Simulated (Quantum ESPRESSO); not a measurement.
## I: band-structure run (part 2 of 2)

Continued. System: I (4 atoms in the cell). Method: Kohn-Sham DFT of a periodic cell, PBEsol, GBRV 1.5 PBEsol, no spin polarisation (Quantum ESPRESSO 7.5); cutoff 612.26 eV, 7×7×3 k-mesh, fermi-dirac of 0.05 eV. The structure derives from an entry of the Crystallography Open Database.

Geometry of the input (Å; fractional positions):
```
3.6350  -2.3950  0.0000
3.6350  2.3950  0.0000
0.0000  0.0000  9.7934
I  0.6493  0.3507  0.3844
I  0.1493  0.8507  0.1156
I  0.3507  0.6493  0.6156
I  0.8507  0.1493  0.8844
```

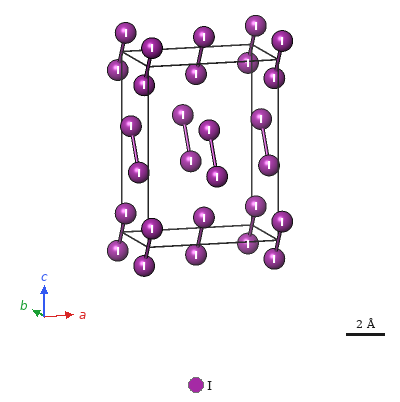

Figure 1. The structure as given in the input (ball-and-stick view of the cell 2 times as large as that of the calculation, set on its symmetry axes, seen slightly off an axis). An atom can appear more than once, as a periodic image.

**What the program printed, continued**
```
     iteration #  5     ecut=    45.00 Ry     beta= 0.50
     Davidson diagonalization with overlap
     ethr =  7.43E-08,  avg # of iterations =  2.7

     total energy              =    -260.49911188 Ry
     estimated scf accuracy    <       0.00000099 Ry

     iteration #  6     ecut=    45.00 Ry     beta= 0.50
     Davidson diagonalization with overlap
     ethr =  3.53E-09,  avg # of iterations =  2.2

     total energy              =    -260.49911205 Ry
     estimated scf accuracy    <       0.00000003 Ry

     iteration #  7     ecut=    45.00 Ry     beta= 0.50
     Davidson diagonalization with overlap
     ethr =  1.17E-10,  avg # of iterations =  3.9

     total energy              =    -260.49911207 Ry
     estimated scf accuracy    <          3.4E-09 Ry

     iteration #  8     ecut=    45.00 Ry     beta= 0.50
     Davidson diagonalization with overlap
     ethr =  1.22E-11,  avg # of iterations =  3.0

     End of self-consistent calculation

          k = 0.0000 0.0000 0.0000 (  5885 PWs)   bands (ev):

   -10.8422 -10.3836  -8.7726  -7.8208  -1.7843  -0.4176   0.9921   1.0429
     1.5224   1.6483   1.6498   2.2324   2.7202   2.7821   4.1416   4.9916
     7.9088   7.9492   8.1224   9.7202  10.0394

          k = 0.0000 0.0000 0.1441 (  5878 PWs)   bands (ev):

   -10.7526 -10.5313  -8.5137  -8.0473  -1.4935  -0.8482   1.1463   1.4039
     1.5243   1.5519   1.6147   2.0046   2.7379   2.7687   4.2210   4.6382
     8.1959   8.3589   8.4218   9.4289   9.7317

          k = 0.0832 0.1263 0.0000 (  5882 PWs)   bands (ev):

   -10.7796 -10.3582  -8.7237  -7.8710  -1.7731  -0.5765   0.5419   0.6702
     1.3586   1.4592   2.0332   2.4734   2.6110   2.6480   4.1099   4.8742
     8.2250   8.3483   8.6363   9.6829   9.7667

          k = 0.0832 0.1263 0.1441 (  5860 PWs)   bands (ev):

   -10.6957 -10.4913  -8.4920  -8.0730  -1.5309  -0.9719   0.6875   1.0135
     1.4208   1.4448   1.7418   2.1841   2.6291   2.6452   4.3770   4.7545
     8.3748   8.5379   8.8809   9.4627   9.9289

          k = 0.1664 0.2525 0.0000 (  5860 PWs)   bands (ev):

   -10.6180 -10.3119  -8.5930  -8.0129  -1.7856  -1.0572   0.1712   0.2774
     1.1031   1.2356   2.0270   2.1194   2.4428   2.5308   4.4816   4.8650
     8.5113   8.5243   9.2417   9.6872  10.1342

          k = 0.1664 0.2525 0.1441 (  5864 PWs)   bands (ev):

   -10.5532 -10.4027  -8.4378  -8.1505  -1.6075  -1.2014  -0.0724   0.3995
     1.1897   1.2472   1.8056   2.2956   2.4472   2.6221   4.4813   4.8503
     8.6361   8.6717   9.3976   9.4640   9.9895

          k = 0.2496 0.3788 0.0000 (  5868 PWs)   bands (ev):

   -10.4329 -10.3188  -8.4135  -8.2103  -1.7826  -1.5537   0.1107   0.1705
     1.0264   1.1375   1.6196   1.6408   2.3698   2.4058   4.9335   5.0239
     8.1609   8.1659  10.0685  10.0996  10.6495

          k = 0.2496 0.3788 0.1441 (  5867 PWs)   bands (ev):

   -10.4058 -10.3489  -8.3628  -8.2614  -1.6016  -1.4178  -0.4345  -0.1840
     1.0399   1.0691   1.9286   2.0707   2.5056   2.7292   4.4872   4.7495
     8.3886   8.4016   9.4627   9.5146  10.9784

          k = 0.1664 0.0000 0.0000 (  5871 PWs)   bands (ev):

   -10.7867 -10.3424  -8.7248  -7.8124  -1.7374  -0.4783   0.8813   0.9235
     0.9355   1.0720   1.8472   2.2236   2.4334   2.7196   4.1504   4.9169
     8.1390   8.5082   8.7026   9.9244  10.2703

          k = 0.1664 0.0000 0.1441 (  5867 PWs)   bands (ev):

   -10.6993 -10.4845  -8.4765  -8.0289  -1.4718  -0.8788   0.9372   1.0248
     1.1073   1.3079   1.5942   1.9502   2.5524   2.6894   4.2521   4.6303
     8.5379   8.7928   8.9469   9.5953  10.1416

          k = 0.2496 0.1263 0.0000 (  5856 PWs)   bands (ev):

   -10.6839 -10.2915  -8.6417  -7.8640  -1.7055  -0.6910   0.2467   0.3226
     0.7628   1.1164   1.9546   2.0981   2.3804   2.6008   4.1483   4.7589
     8.5109   9.0336   9.0485   9.6483   9.9074

          k = 0.2496 0.1263 0.1441 (  5871 PWs)   bands (ev):

   -10.6046 -10.4136  -8.4306  -8.0475  -1.5033  -1.0246   0.3051   0.4512
     1.0667   1.1040   1.6025   2.0601   2.3253   2.5499   4.3687   4.6711
     8.9007   9.0618   9.1601   9.5647   9.9657

          k = 0.3327 0.2525 0.0000 (  5878 PWs)   bands (ev):

   -10.5207 -10.2608  -8.5068  -8.0267  -1.7320  -1.2001   0.0221   0.0253
     0.6006   1.0042   1.7650   1.8696   2.2900   2.5500   4.4870   4.7686
     8.6470   8.8236   9.3612  10.2538  10.4197

          k = 0.3327 0.2525 0.1441 (  5871 PWs)   bands (ev):

   -10.4643 -10.3359  -8.3795  -8.1411  -1.5787  -1.2444  -0.2944   0.0320
     0.7712   0.8980   1.6786   2.1429   2.3023   2.6027   4.4245   4.7536
     8.6613   9.0114   9.5503   9.7808  10.0491

          k =-0.1664-0.5050 0.0000 (  5878 PWs)   bands (ev):

   -10.3784 -10.3195  -8.3493  -8.2476  -1.6902  -1.6277   0.0484   0.1916
     0.6760   0.9769   1.5642   1.5857   2.0701   2.5573   4.9408   4.9817
     8.5581   8.7921   9.9374  10.4481  10.7723

          k =-0.1664-0.5050 0.1441 (  5855 PWs)   bands (ev):

   -10.3638 -10.3344  -8.3252  -8.2743  -1.5341  -1.4558  -0.3647  -0.2418
     0.5876   0.7752   1.8998   2.1554   2.4718   2.6424   4.4990   4.6876
     8.6074   8.9723   9.5804  10.3655  10.7652

          k =-0.0832-0.3788 0.0000 (  5863 PWs)   bands (ev):

   -10.4773 -10.3202  -8.4616  -8.1774  -1.7932  -1.4186   0.2730   0.3533
     0.7278   1.0269   1.7416   1.8184   2.1049   2.6033   4.9115   5.0610
     8.8192   9.0568   9.7683  10.4043  10.7029

          k =-0.0832-0.3788 0.1441 (  5857 PWs)   bands (ev):

   -10.4410 -10.3628  -8.3892  -8.2474  -1.6063  -1.3483  -0.2540   0.0766
     0.7193   0.9073   2.1080   2.2096   2.4756   2.6937   4.4878   4.8064
     8.9098   9.1621   9.7892  10.3504  10.4115

          k =-0.0000-0.2525 0.0000 (  5877 PWs)   bands (ev):

   -10.6603 -10.3348  -8.6300  -8.0061  -1.7971  -0.9705   0.3687   0.4073
     1.0820   1.2793   2.1618   2.2964   2.3685   2.6561   4.4394   4.9104
     8.7714   8.9629   9.3007   9.6864   9.8026

          k =-0.0000-0.2525 0.1441 (  5867 PWs)   bands (ev):

   -10.5921 -10.4324  -8.4626  -8.1540  -1.6058  -1.1681   0.1377   0.6589
     1.1251   1.2227   1.9024   2.4461   2.5732   2.5886   4.4985   4.8881
     8.7326   8.9345   9.5650   9.8291   9.9774

          k = 0.3327 0.0000 0.0000 (  5865 PWs)   bands (ev):

   -10.6564 -10.2470  -8.6136  -7.7939  -1.6266  -0.6110  -0.0546   0.4441
     0.6637   0.7347   1.6669   1.7634   2.1320   2.5970   4.1179   4.7533
     8.2069   8.8702   9.4638   9.6551  10.2132

          k = 0.3327 0.0000 0.1441 (  5871 PWs)   bands (ev):

   -10.5745 -10.3757  -8.3905  -7.9874  -1.4173  -0.9395   0.0389   0.2715
     0.8653   1.1188   1.3679   1.8066   2.1012   2.4815   4.1864   4.5046
     8.5680   9.2138   9.7692   9.8462  10.0190

          k = 0.4159 0.1263 0.0000 (  5859 PWs)   bands (ev):

   -10.5583 -10.2060  -8.5347  -7.8549  -1.6014  -0.8146  -0.3830   0.0551
     0.5560   0.5769   1.4234   1.7915   2.2788   2.5549   4.1005   4.6091
     8.3199   9.2150   9.2180   9.6587  10.3073

          k = 0.4159 0.1263 0.1441 (  5883 PWs)   bands (ev):

   -10.4857 -10.3134  -8.3507  -8.0150  -1.4462  -1.0645  -0.2820  -0.0659
     0.5813   0.8805   1.4593   1.8740   1.9790   2.3661   4.2755   4.5377
     8.6874   9.1115   9.4496   9.7569  10.1979

          k =-0.0832-0.6313 0.0000 (  5863 PWs)   bands (ev):

   -10.4402 -10.2203  -8.4342  -8.0361  -1.6337  -1.2559  -0.3732   0.1109
     0.4605   0.4720   1.3329   1.7967   2.1401   2.5685   4.4596   4.6899
     8.9968   9.1438   9.9640  10.2218  10.5221

          k =-0.0832-0.6313 0.1441 (  5866 PWs)   bands (ev):

   -10.3914 -10.2823  -8.3297  -8.1316  -1.5085  -1.2524  -0.3014  -0.1703
     0.2029   0.4592   1.6627   1.9023   2.2702   2.4712   4.3820   4.6734
     9.2203   9.3942   9.7191   9.8120  10.3683

          k = 0.0000-0.5050 0.0000 (  5884 PWs)   bands (ev):

   -10.3545 -10.3207  -8.3191  -8.2628  -1.6286  -1.6088  -0.0092   0.4015
     0.4731   0.6104   1.5899   1.5920   1.8496   2.6009   4.9407   4.9626
     9.2943   9.8064  10.1871  10.3845  10.7592

          k = 0.0000-0.5050 0.1441 (  5867 PWs)   bands (ev):

   -10.3458 -10.3290  -8.3066  -8.2784  -1.4910  -1.4399  -0.1677  -0.0391
     0.0984   0.3834   1.9099   2.2872   2.3890   2.5187   4.5104   4.6646
     9.4230   9.8901  10.0952  10.5333  10.5941

          k = 0.4991 0.0000 0.0000 (  5864 PWs)   bands (ev):

   -10.5457 -10.1674  -8.5202  -7.7793  -1.5176  -0.7254  -0.7139   0.0502
     0.5128   0.7388   1.1185   1.4570   2.0770   2.5197   4.0624   4.6275
     7.8870   8.6015   8.8485   9.0871  11.0877

          k = 0.4991 0.0000 0.1441 (  5876 PWs)   bands (ev):

   -10.4689 -10.2844  -8.3188  -7.9536  -1.3556  -0.9746  -0.5992  -0.2541
     0.7234   1.0388   1.2844   1.5892   1.7928   2.2206   4.0876   4.3729
     8.3247   8.9743   9.3365   9.6379  10.0380

          k =-0.0000-0.7575 0.0000 (  5868 PWs)   bands (ev):

   -10.5000 -10.1671  -8.4853  -7.8507  -1.5317  -0.8605  -0.7266   0.0727
     0.2505   0.6169   1.0297   1.7192   2.2456   2.5260   4.0663   4.5417
     8.1019   8.8335   9.0658   9.4592  11.1986

          k =-0.0000-0.7575 0.1441 (  5874 PWs)   bands (ev):

   -10.4307 -10.2675  -8.3138  -8.0001  -1.4013  -1.0720  -0.5975  -0.2424
     0.3925   0.8256   1.4963   1.5471   2.0106   2.1961   4.2241   4.4778
     8.5791   8.9666   9.2857   9.9185  10.3020

     the Fermi energy is     3.4222 ev

!    total energy              =    -260.49911207 Ry
     estimated scf accuracy    <          1.7E-10 Ry
     smearing contrib. (-TS)   =      -0.00000005 Ry
     internal energy E=F+TS    =    -260.49911202 Ry

     The total energy is F=E-TS. E is the sum of the following terms:
     one-electron contribution =       3.30923986 Ry
     hartree contribution      =      10.44494339 Ry
     xc contribution           =    -191.34627168 Ry
     ewald contribution        =     -82.90702359 Ry

     convergence has been achieved in   8 iterations

     Forces acting on atoms (cartesian axes, Ry/au):

     atom    1 type  1   force =    -0.00000000   -0.01344987   -0.02754620
     atom    2 type  1   force =     0.00000000   -0.01344987    0.02754620
     atom    3 type  1   force =    -0.00000000    0.01344987    0.02754620
     atom    4 type  1   force =     0.00000000    0.01344987   -0.02754620

     Total force =     0.061309     Total SCF correction =     0.000025

     Computing stress (Cartesian axis) and pressure

          total   stress  (Ry/bohr**3)                   (kbar)     P=        0.98
  -0.00000034  -0.00000000   0.00000000           -0.05       -0.00        0.00
   0.00000000  -0.00002812   0.00000000            0.00       -4.14        0.00
   0.00000000   0.00000000   0.00004848            0.00        0.00        7.13

=------------------------------------------------------------------------------=
   JOB DONE.
=------------------------------------------------------------------------------=
```

**Key numbers**

| quantity | value |
| --- | --- |
| outcome | converged |
| space group (tolerance 0.01 Å) | Cmce (64) |
| electrons treated | 28 |
| free energy | −3544.2710 eV |
| Fermi energy | 3.422 eV |
| gap on the k-point mesh | 1.28 eV |
| gap on the band path | 1.24 eV |
| pressure | 0.10 GPa |
| largest force (length of the vector) | 0.788 eV/Å |
| hardware | 2 threads of Intel Xeon @ 2.50GHz (Skylake/Cascade Lake), 16 GiB of memory available, shared host |
| wall time | 2.2 min (CPU time 4.3 min) |
| peak memory | 0.66 GiB |
